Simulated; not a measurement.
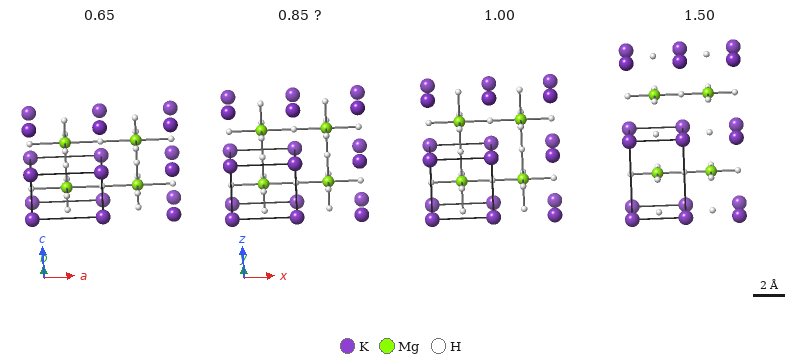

Crystalline KMgH$_{3}$ (Pm-3m): the ratio of the cell's length along z to its lengths across, counted as 1 for the reference, is changed at fixed volume (a tetragonal or Bain path), with the atoms kept at their fractional coordinates. x, y and z are the Cartesian axes of the input. The picture is a ball-and-stick view of the cell of the calculation, repeated 2 × 1 × 2 with one cell outlined, seen along the b axis, with a slight tilt.

All numbers below come from DFT LDA, scalar-relativistic, plane waves, PAW. (plane-wave cutoff 420 eV; k-point mesh 8 × 8 × 8; occupations gaussian; smearing width 0.05 eV; no spin polarisation). Energies (free energies at the smearing named) are counted from the cell as listed in its source, which wasn't relaxed.

| axial ratio over its reference value | energy change (meV/atom) |
| --- | --- |
| 0.650 | 314 |
| 0.707 | 187 |
| 0.780 | 88 |
| 0.850 | ? |
| 0.920 | 9 |
| 0.960 | 2 |
| 1.000 | 0 |
| 1.050 | 3 |
| 1.100 | 11 |
| 1.200 | 40 |
| 1.300 | 81 |
| 1.414 | 141 |
| 1.500 | 193 |

Q: Estimate the missing energy from the other rows, and compare with the calculation.

A: A straight line between the two neighbours gives 49 meV/atom. A cubic through the four nearest rows (0.707, 0.780, 0.920, 0.960) gives, with Lagrange weights, (−0.1370)(187) + (0.5986)(88) + (0.9231)(9) + (−0.3847)(2) = 35 meV/atom. The calculation gives 36 meV/atom, so the cubic is 1 meV/atom too low and the straight line 13 meV/atom too high, as the curve bends upwards here.

The whole profile:

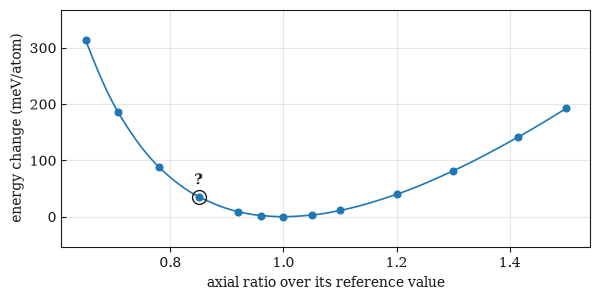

Timing: 13 of the runs behind this (LDA single point; inputs of 5 atoms) took 1.7 to 4.7 s of wall time each (median 3.2 s), on one thread of Arm Neoverse V2. Launch command: `dft run input.yaml --threads 1 --pin off --max-ram 2560MiB --backend cpu --events-out ev --progress --plain --runs-dir out`. The hosts were shared with other jobs. The program was a development build.
